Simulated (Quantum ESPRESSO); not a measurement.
# Run report: SnO$_{2}$, band-structure run (part 1 of 3)

SnO$_{2}$ (P4₂/mnm, 6 atoms in the cell), computed with Kohn-Sham DFT of a periodic cell, r2SCAN, SG15 PBE 1.2, no spin polarisation (Quantum ESPRESSO 7.5).

The structure derives from an entry of the Crystallography Open Database.

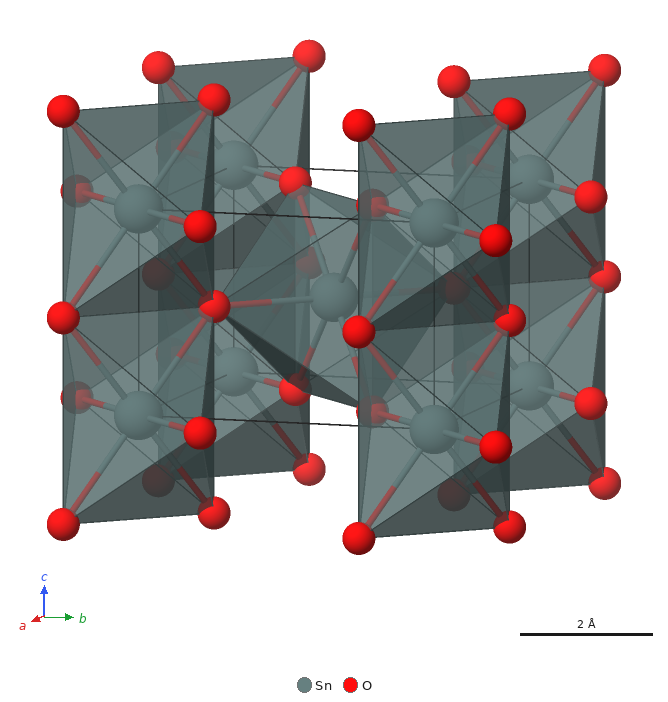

**Figure 1.** The input geometry (polyhedral view of the cell of the calculation, seen slightly off an axis; polyhedra are completed across the faces of the cell).

## Key numbers

```tsv
quantity	value
outcome	converged
space group (tolerance 0.01 Å)	P4₂/mnm (136)
electrons treated	52
free energy	−5003.9221 eV
Fermi energy of the self-consistent step	11.156 eV
gap on the k-point mesh	1.24 eV
gap on the band path	1.24 eV
pressure	3.33 GPa
largest force (length of the vector)	0.251 eV/Å
hardware	2 threads of Arm Neoverse V1, 24 GiB of memory available, shared host
wall time	11 min (CPU time 23 min)
peak memory	0.44 GiB
```

## Notes

Further notes kept with the run: potentials made for another functional. Points of doubt noted for this run: potentials made for another functional.

## Input
```
&CONTROL
  calculation = 'scf'
  prefix = 'pwscf'
  outdir = './tmp'
  pseudo_dir = './pseudo'
  tprnfor = .true.
  tstress = .true.
  disk_io = 'low'
/
&SYSTEM
  ibrav = 0
  celldm(1) = 8
  nat = 6
  ntyp = 2
  ecutwfc = 88
  nbnd = 36
  input_dft = 'r2scan'
  occupations = 'smearing'
  smearing = 'fd'
  degauss = 0.00367493
  nosym = .true.
/
&ELECTRONS
  conv_thr = 1d-08
  electron_maxstep = 120
  mixing_beta = 0.5
/
ATOMIC_SPECIES
Sn   118.7100 Sn_ONCV_PBE-1.2.upf
O     15.9990 O_ONCV_PBE-1.2.upf
CELL_PARAMETERS alat
  1.1191902973096   0.0000000000000   0.0000000000000
  0.0000000000000   1.1191902973096   0.0000000000000
  0.0000000000000   0.0000000000000   0.7527015370150
ATOMIC_POSITIONS crystal
Sn     0.5000000000    0.5000000000    0.5000000000
Sn     0.0000000000    0.0000000000    0.0000000000
O      0.8071000000    0.1929000000    0.5000000000
O      0.6929000000    0.6929000000    0.0000000000
O      0.1929000000    0.8071000000    0.5000000000
O      0.3071000000    0.3071000000    0.0000000000
K_POINTS automatic
4 4 6 0 0 0
```

## File bands.in
```
&CONTROL
  calculation = 'bands'
  prefix = 'pwscf'
  outdir = './tmp'
  pseudo_dir = './pseudo'
  disk_io = 'low'
  verbosity = 'high'
/
&SYSTEM
  ibrav = 0
  celldm(1) = 8
  nat = 6
  ntyp = 2
  ecutwfc = 88
  nbnd = 36
  input_dft = 'r2scan'
  occupations = 'smearing'
  smearing = 'fd'
  degauss = 0.00367493
  nosym = .true.
/
&ELECTRONS
  conv_thr = 1d-08
  electron_maxstep = 120
  mixing_beta = 0.5
  diago_full_acc = .true.
  startingwfc = 'random'
/
ATOMIC_SPECIES
Sn   118.7100 Sn_ONCV_PBE-1.2.upf
O     15.9990 O_ONCV_PBE-1.2.upf
CELL_PARAMETERS alat
  1.1191902973096   0.0000000000000   0.0000000000000
  0.0000000000000   1.1191902973096   0.0000000000000
  0.0000000000000   0.0000000000000   0.7527015370150
ATOMIC_POSITIONS crystal
Sn     0.5000000000    0.5000000000    0.5000000000
Sn     0.0000000000    0.0000000000    0.0000000000
O      0.8071000000    0.1929000000    0.5000000000
O      0.6929000000    0.6929000000    0.0000000000
O      0.1929000000    0.8071000000    0.5000000000
O      0.3071000000    0.3071000000    0.0000000000
K_POINTS crystal
60
 0.0000000000  0.0000000000  0.0000000000 1
 0.0000000000  0.1250000000  0.0000000000 1
 0.0000000000  0.2500000000  0.0000000000 1
 0.0000000000  0.3750000000  0.0000000000 1
 0.0000000000  0.5000000000  0.0000000000 1
 0.1250000000  0.5000000000  0.0000000000 1
 0.2500000000  0.5000000000  0.0000000000 1
 0.3750000000  0.5000000000  0.0000000000 1
 0.5000000000  0.5000000000  0.0000000000 1
 0.4285714286  0.4285714286  0.0000000000 1
 0.3571428571  0.3571428571  0.0000000000 1
 0.2857142857  0.2857142857  0.0000000000 1
 0.2142857143  0.2142857143  0.0000000000 1
 0.1428571429  0.1428571429  0.0000000000 1
 0.0714285714  0.0714285714  0.0000000000 1
 0.0000000000  0.0000000000  0.0000000000 1
 0.0000000000  0.0000000000  0.0714285714 1
 0.0000000000  0.0000000000  0.1428571429 1
 0.0000000000  0.0000000000  0.2142857143 1
 0.0000000000  0.0000000000  0.2857142857 1
 0.0000000000  0.0000000000  0.3571428571 1
 0.0000000000  0.0000000000  0.4285714286 1
 0.0000000000  0.0000000000  0.5000000000 1
 0.0000000000  0.1000000000  0.5000000000 1
 0.0000000000  0.2000000000  0.5000000000 1
 0.0000000000  0.3000000000  0.5000000000 1
 0.0000000000  0.4000000000  0.5000000000 1
 0.0000000000  0.5000000000  0.5000000000 1
 0.1000000000  0.5000000000  0.5000000000 1
 0.2000000000  0.5000000000  0.5000000000 1
 0.3000000000  0.5000000000  0.5000000000 1
 0.4000000000  0.5000000000  0.5000000000 1
 0.5000000000  0.5000000000  0.5000000000 1
 0.4375000000  0.4375000000  0.5000000000 1
 0.3750000000  0.3750000000  0.5000000000 1
 0.3125000000  0.3125000000  0.5000000000 1
 0.2500000000  0.2500000000  0.5000000000 1
 0.1875000000  0.1875000000  0.5000000000 1
 0.1250000000  0.1250000000  0.5000000000 1
 0.0625000000  0.0625000000  0.5000000000 1
 0.0000000000  0.0000000000  0.5000000000 1
 0.0000000000  0.5000000000  0.0000000000 1
 0.0000000000  0.5000000000  0.0555555556 1
 0.0000000000  0.5000000000  0.1111111111 1
 0.0000000000  0.5000000000  0.1666666667 1
 0.0000000000  0.5000000000  0.2222222222 1
 0.0000000000  0.5000000000  0.2777777778 1
 0.0000000000  0.5000000000  0.3333333333 1
 0.0000000000  0.5000000000  0.3888888889 1
 0.0000000000  0.5000000000  0.4444444444 1
 0.0000000000  0.5000000000  0.5000000000 1
 0.5000000000  0.5000000000  0.0000000000 1
 0.5000000000  0.5000000000  0.0625000000 1
 0.5000000000  0.5000000000  0.1250000000 1
 0.5000000000  0.5000000000  0.1875000000 1
 0.5000000000  0.5000000000  0.2500000000 1
 0.5000000000  0.5000000000  0.3125000000 1
 0.5000000000  0.5000000000  0.3750000000 1
 0.5000000000  0.5000000000  0.4375000000 1
 0.5000000000  0.5000000000  0.5000000000 1
```

Command:
```bash
OMP_NUM_THREADS=1 mpirun -n 2 pw.x -nk 2 -in pw.in > pw.out
OMP_NUM_THREADS=1 mpirun -n 2 pw.x -nk 2 -in bands.in > bands.out
```

## The program's output
```
This program is part of the open-source Quantum ESPRESSO suite
     for quantum simulation of materials; please cite
         "P. Giannozzi et al., J. Phys.:Condens. Matter 21 395502 (2009);
         "P. Giannozzi et al., J. Phys.:Condens. Matter 29 465901 (2017);
         "P. Giannozzi et al., J. Chem. Phys. 152 154105 (2020);
          URL
     in publications or presentations arising from this work. More details at

     IMPORTANT: XC functional enforced from input :
     Exchange-correlation= R2SCAN
                           (   0   0   0   0   0 497 498)
     Any further DFT definition will be discarded
     Please, verify this is what you really want

     K-points division:     npool     =       2
     Subspace diagonalization in iterative solution of the eigenvalue problem:
     a serial algorithm will be used

     G-vector sticks info
     --------------------
     sticks:   dense  smooth     PW     G-vecs:    dense   smooth      PW
     Sum        2241    2241    657                53819    53819    8435

     Using Slab Decomposition

     bravais-lattice index     =            0
     lattice parameter (alat)  =       8.0000  a.u.
     unit-cell volume          =     482.7259 (a.u.)^3
     number of atoms/cell      =            6
     number of atomic types    =            2
     number of electrons       =        52.00
     number of Kohn-Sham states=           36
     kinetic-energy cutoff     =      88.0000  Ry
     charge density cutoff     =     352.0000  Ry
     scf convergence threshold =      1.0E-08
     mixing beta               =       0.5000
     number of iterations used =            8  plain     mixing
     Exchange-correlation= R2SCAN
                           (   0   0   0   0   0 497 498)

     celldm(1)=   8.000000  celldm(2)=   0.000000  celldm(3)=   0.000000
     celldm(4)=   0.000000  celldm(5)=   0.000000  celldm(6)=   0.000000

     crystal axes: (cart. coord. in units of alat)
               a(1) = (   1.119190   0.000000   0.000000 )
               a(2) = (   0.000000   1.119190   0.000000 )
               a(3) = (   0.000000   0.000000   0.752702 )

     reciprocal axes: (cart. coord. in units 2 pi/alat)
               b(1) = (  0.893503  0.000000  0.000000 )
               b(2) = (  0.000000  0.893503  0.000000 )
               b(3) = (  0.000000  0.000000  1.328548 )

     PseudoPot. # 1 for Sn read from file:
     Sn_ONCV_PBE-1.2.upf
     Pseudo is Norm-conserving, Zval = 14.0
     Generated using ONCVPSP code by D. R. Hamann
     Using radial grid of  602 points,  6 beta functions with:
                l(1) =   0
                l(2) =   0
                l(3) =   1
                l(4) =   1
                l(5) =   2
                l(6) =   2

     PseudoPot. # 2 for O  read from file:
     O_ONCV_PBE-1.2.upf
     Pseudo is Norm-conserving, Zval =  6.0
     Generated using ONCVPSP code by D. R. Hamann
     Using radial grid of  602 points,  4 beta functions with:
                l(1) =   0
                l(2) =   0
                l(3) =   1
                l(4) =   1

     atomic species   valence    mass     pseudopotential
     Sn               14.00   118.71000     Sn( 1.00)
     O                 6.00    15.99900     O ( 1.00)

     No symmetry found

   Cartesian axes

     site n.     atom                  positions (alat units)
         1        Sn     tau(   1) = (   0.5595951   0.5595951   0.3763508  )
         2        Sn     tau(   2) = (   0.0000000   0.0000000   0.0000000  )
         3        O      tau(   3) = (   0.9032985   0.2158918   0.3763508  )
         4        O      tau(   4) = (   0.7754870   0.7754870   0.0000000  )
         5        O      tau(   5) = (   0.2158918   0.9032985   0.3763508  )
         6        O      tau(   6) = (   0.3437033   0.3437033   0.0000000  )

     number of k points=    52  Fermi-Dirac smearing, width (Ry)=  0.0037
                       cart. coord. in units 2pi/alat
        k(    1) = (   0.0000000   0.0000000   0.0000000), wk =   0.0208333
        k(    2) = (   0.0000000   0.0000000   0.2214246), wk =   0.0416667
        k(    3) = (   0.0000000   0.0000000   0.4428493), wk =   0.0416667
        k(    4) = (   0.0000000   0.0000000  -0.6642739), wk =   0.0208333
        k(    5) = (   0.0000000   0.2233758   0.0000000), wk =   0.0416667
        k(    6) = (   0.0000000   0.2233758   0.2214246), wk =   0.0416667
        k(    7) = (   0.0000000   0.2233758   0.4428493), wk =   0.0416667
        k(    8) = (   0.0000000   0.2233758  -0.6642739), wk =   0.0416667
        k(    9) = (   0.0000000   0.2233758  -0.4428493), wk =   0.0416667
        k(   10) = (   0.0000000   0.2233758  -0.2214246), wk =   0.0416667
        k(   11) = (   0.0000000  -0.4467515   0.0000000), wk =   0.0208333
        k(   12) = (   0.0000000  -0.4467515   0.2214246), wk =   0.0416667
        k(   13) = (   0.0000000  -0.4467515   0.4428493), wk =   0.0416667
        k(   14) = (   0.0000000  -0.4467515  -0.6642739), wk =   0.0208333
        k(   15) = (   0.2233758   0.0000000   0.0000000), wk =   0.0416667
        k(   16) = (   0.2233758   0.0000000   0.2214246), wk =   0.0416667
        k(   17) = (   0.2233758   0.0000000   0.4428493), wk =   0.0416667
        k(   18) = (   0.2233758   0.0000000  -0.6642739), wk =   0.0416667
        k(   19) = (   0.2233758   0.0000000  -0.4428493), wk =   0.0416667
        k(   20) = (   0.2233758   0.0000000  -0.2214246), wk =   0.0416667
        k(   21) = (   0.2233758   0.2233758   0.0000000), wk =   0.0416667
        k(   22) = (   0.2233758   0.2233758   0.2214246), wk =   0.0416667
        k(   23) = (   0.2233758   0.2233758   0.4428493), wk =   0.0416667
        k(   24) = (   0.2233758   0.2233758  -0.6642739), wk =   0.0416667
        k(   25) = (   0.2233758   0.2233758  -0.4428493), wk =   0.0416667
        k(   26) = (   0.2233758   0.2233758  -0.2214246), wk =   0.0416667
        k(   27) = (   0.2233758  -0.4467515   0.0000000), wk =   0.0416667
        k(   28) = (   0.2233758  -0.4467515   0.2214246), wk =   0.0416667
        k(   29) = (   0.2233758  -0.4467515   0.4428493), wk =   0.0416667
        k(   30) = (   0.2233758  -0.4467515  -0.6642739), wk =   0.0416667
        k(   31) = (   0.2233758  -0.4467515  -0.4428493), wk =   0.0416667
        k(   32) = (   0.2233758  -0.4467515  -0.2214246), wk =   0.0416667
        k(   33) = (   0.2233758  -0.2233758   0.0000000), wk =   0.0416667
        k(   34) = (   0.2233758  -0.2233758   0.2214246), wk =   0.0416667
        k(   35) = (   0.2233758  -0.2233758   0.4428493), wk =   0.0416667
        k(   36) = (   0.2233758  -0.2233758  -0.6642739), wk =   0.0416667
        k(   37) = (   0.2233758  -0.2233758  -0.4428493), wk =   0.0416667
        k(   38) = (   0.2233758  -0.2233758  -0.2214246), wk =   0.0416667
        k(   39) = (  -0.4467515   0.0000000   0.0000000), wk =   0.0208333
        k(   40) = (  -0.4467515   0.0000000   0.2214246), wk =   0.0416667
        k(   41) = (  -0.4467515   0.0000000   0.4428493), wk =   0.0416667
        k(   42) = (  -0.4467515   0.0000000  -0.6642739), wk =   0.0208333
        k(   43) = (  -0.4467515   0.2233758   0.0000000), wk =   0.0416667
        k(   44) = (  -0.4467515   0.2233758   0.2214246), wk =   0.0416667
        k(   45) = (  -0.4467515   0.2233758   0.4428493), wk =   0.0416667
        k(   46) = (  -0.4467515   0.2233758  -0.6642739), wk =   0.0416667
        k(   47) = (  -0.4467515   0.2233758  -0.4428493), wk =   0.0416667
        k(   48) = (  -0.4467515   0.2233758  -0.2214246), wk =   0.0416667
        k(   49) = (  -0.4467515  -0.4467515   0.0000000), wk =   0.0208333
        k(   50) = (  -0.4467515  -0.4467515   0.2214246), wk =   0.0416667
        k(   51) = (  -0.4467515  -0.4467515   0.4428493), wk =   0.0416667
        k(   52) = (  -0.4467515  -0.4467515  -0.6642739), wk =   0.0208333

     Dense  grid:    53819 G-vectors     FFT dimensions: (  54,  54,  36)

     WARNING: libxc functional with ID  497 depends
      on external parameters: check the user_guide of
      QE if you need to modify them or to check their
      default values.

     WARNING: libxc functional with ID  498 depends
      on external parameters: check the user_guide of
      QE if you need to modify them or to check their
      default values.

     Initial potential from superposition of free atoms

     starting charge      51.8229, renormalised to      52.0000
     Starting wfcs are random

     Self-consistent Calculation

     iteration #  1     ecut=    88.00 Ry     beta= 0.50
     Davidson diagonalization with overlap
     ethr =  1.00E-02,  avg # of iterations =  9.8

     total energy              =    -367.14465402 Ry
     estimated scf accuracy    <      84.62519377 Ry

     iteration #  2     ecut=    88.00 Ry     beta= 0.50
     Davidson diagonalization with overlap
     ethr =  1.00E-02,  avg # of iterations =  1.1

     total energy              =    -367.71715728 Ry
     estimated scf accuracy    <      16.56489353 Ry

     iteration #  3     ecut=    88.00 Ry     beta= 0.50
     Davidson diagonalization with overlap
     ethr =  1.00E-02,  avg # of iterations =  1.0

     total energy              =    -367.76867873 Ry
     estimated scf accuracy    <       1.91982183 Ry

     iteration #  4     ecut=    88.00 Ry     beta= 0.50
     Davidson diagonalization with overlap
     ethr =  3.69E-03,  avg # of iterations =  1.0

     total energy              =    -367.78112295 Ry
     estimated scf accuracy    <       0.00336971 Ry

     iteration #  5     ecut=    88.00 Ry     beta= 0.50
     Davidson diagonalization with overlap
     ethr =  6.48E-06,  avg # of iterations =  5.4

     total energy              =    -367.78148281 Ry
     estimated scf accuracy    <       0.00244260 Ry

     iteration #  6     ecut=    88.00 Ry     beta= 0.50
     Davidson diagonalization with overlap
     ethr =  4.70E-06,  avg # of iterations =  1.0

     total energy              =    -367.78148770 Ry
     estimated scf accuracy    <       0.00058270 Ry

     iteration #  7     ecut=    88.00 Ry     beta= 0.50
     Davidson diagonalization with overlap
     ethr =  1.12E-06,  avg # of iterations =  1.1

     total energy              =    -367.78149213 Ry
     estimated scf accuracy    <       0.00001550 Ry

     iteration #  8     ecut=    88.00 Ry     beta= 0.50
     Davidson diagonalization with overlap
     ethr =  2.98E-08,  avg # of iterations =  1.0

     total energy              =    -367.78149251 Ry
     estimated scf accuracy    <       0.00000203 Ry

     iteration #  9     ecut=    88.00 Ry     beta= 0.50
     Davidson diagonalization with overlap
     ethr =  3.91E-09,  avg # of iterations =  1.0

     total energy              =    -367.78149253 Ry
     estimated scf accuracy    <       0.00000028 Ry

     iteration # 10     ecut=    88.00 Ry     beta= 0.50
     Davidson diagonalization with overlap
     ethr =  5.31E-10,  avg # of iterations =  1.1

     total energy              =    -367.78149253 Ry
     estimated scf accuracy    <       0.00000002 Ry

     iteration # 11     ecut=    88.00 Ry     beta= 0.50
     Davidson diagonalization with overlap
     ethr =  3.40E-11,  avg # of iterations =  1.9

     total energy              =    -367.78149253 Ry
     estimated scf accuracy    <       0.00000002 Ry

     iteration # 12     ecut=    88.00 Ry     beta= 0.50
     Davidson diagonalization with overlap
     ethr =  3.40E-11,  avg # of iterations =  1.0

     End of self-consistent calculation

          k = 0.0000 0.0000 0.0000 (  6657 PWs)   bands (ev):

   -10.9620 -10.1098  -9.4228  -9.4228  -9.4221  -9.4008  -9.2137  -9.1155
    -9.1155  -9.1141  -8.9981  -7.7447  -7.7447  -5.4290   2.2236   6.4302
     6.4302   6.5122   7.4364   8.4926   8.6978   9.3960   9.3960   9.7876
     9.7876  10.5338  11.7767  16.9884  17.4363  17.4363  21.6141  21.7742
    23.3902  23.3902  24.1066  24.1780

          k = 0.0000 0.0000 0.2214 (  6726 PWs)   bands (ev):

   -10.8078  -9.8702  -9.8702  -9.8304  -9.4771  -9.3478  -9.2012  -9.1531
    -9.1531  -9.1150  -8.9453  -7.1255  -7.1255  -5.6753   2.1973   6.3364
     6.6855   6.6855   6.8913   7.6171   8.4214   8.4435   8.4435   9.8100
     9.8100  10.3046  13.3704  17.4767  18.5837  18.5837  20.3337  23.1046
    23.2677  23.2677  23.7800  24.0628

          k = 0.0000 0.0000 0.4428 (  6746 PWs)   bands (ev):

   -10.4275 -10.4256 -10.4256  -9.6808  -9.2455  -9.2252  -9.2097  -9.2097
    -9.1713  -9.1217  -8.6138  -6.4308  -6.2125  -6.2125   2.3352   4.7147
     6.2918   6.7968   6.7968   7.5510   7.5511   7.6323   8.1314   9.5596
     9.5596   9.6883  15.5053  17.7368  20.0314  20.6991  20.6991  22.6295
    22.8448  22.8448  24.0347  24.2612

          k = 0.0000 0.0000-0.6643 (  6794 PWs)   bands (ev):

   -10.6347 -10.6347 -10.0037 -10.0037  -9.2369  -9.2369  -9.1407  -9.1407
    -9.1322  -9.1322  -7.5657  -7.5657  -5.8058  -5.8058   3.1105   3.1105
     6.2443   6.2443   6.7780   6.7780   7.9517   7.9517   8.8832   8.8832
     9.2763   9.2763  16.9565  16.9565  21.0880  21.0880  22.1041  22.1041
    22.2055  22.2055  24.2850  24.2851

          k = 0.0000 0.2234 0.0000 (  6711 PWs)   bands (ev):

   -10.8470 -10.1601  -9.5776  -9.4204  -9.4187  -9.4185  -9.1978  -9.1268
    -9.1207  -9.1205  -8.9410  -8.0555  -7.2305  -5.6464   2.6388   5.4369
     6.7423   6.7540   7.7919   8.1250   8.7786   8.9661   9.4106   9.4320
     9.8280  10.2516  13.1512  16.5098  17.6963  17.8485  22.1159  22.3745
    22.8665  23.4434  24.0291  24.3332

          k = 0.0000 0.2234 0.2214 (  6727 PWs)   bands (ev):

   -10.7148 -10.0986  -9.8658  -9.8359  -9.3378  -9.3367  -9.1886  -9.1521
    -9.1519  -9.1239  -8.8583  -7.5487  -6.7885  -5.7317   2.6344   5.5236
     5.8981   6.5650   7.5085   7.8305   8.2502   8.7137   8.9744   9.5600
     9.7801  10.1739  14.1346  17.0748  18.7683  18.8546  20.7117  22.4663
    23.2628  23.6137  23.9399  23.9958

          k = 0.0000 0.2234 0.4428 (  6737 PWs)   bands (ev):

   -10.6554 -10.5767 -10.0607  -9.4548  -9.2764  -9.2423  -9.2110  -9.1935
    -9.1586  -9.1254  -8.6269  -7.2098  -6.0231  -5.7741   2.7073   4.4653
     5.4561   5.9556   6.8062   6.8621   8.3766   8.6656   8.6805   9.4776
     9.6706   9.8208  15.8364  17.5727  19.8539  20.3089  20.8343  21.9302
    23.1034  23.4992  23.9516  24.1888

          k = 0.0000 0.2234-0.6643 (  6760 PWs)   bands (ev):
```
